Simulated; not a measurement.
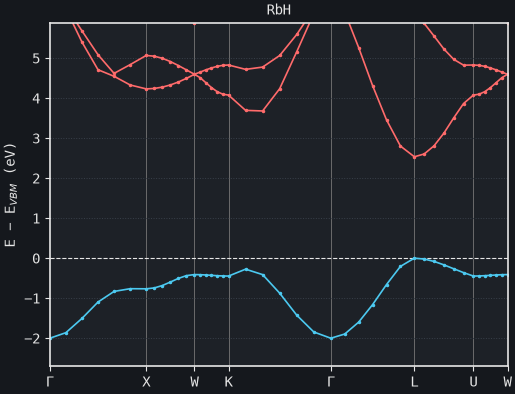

Band structure of rocksalt RbH, space group Fm-3m (No. 225), 2 atoms in the primitive cell (cubic a = 6.037 Å). Method: LDA, all-electron LAPW, no spin polarisation, no spin-orbit coupling, 8×8×8 k mesh, Fermi-Dirac smearing of 0.05 eV. Energies are counted from the top of the valence band. The path runs straight from each named point to the next. The path has few k points, so lines between them are rough.

The material is gapped. The gap along this path is 2.54 eV and direct: both edges lie at L. The top valence level at L is a single band, not degenerate (spin aside). The direct gaps are 4.52 eV at K, 5.00 eV at X and 2.54 eV at L.

LDA, GGA and most meta-GGA functionals understate gaps.

Run time: a run of the LDA band structure behind this (2 atoms in its input) took 3.3 s of wall time on one thread of Arm Neoverse V1, with a peak memory of 0.21 GiB. The host was shared with other jobs. The program was a development build.
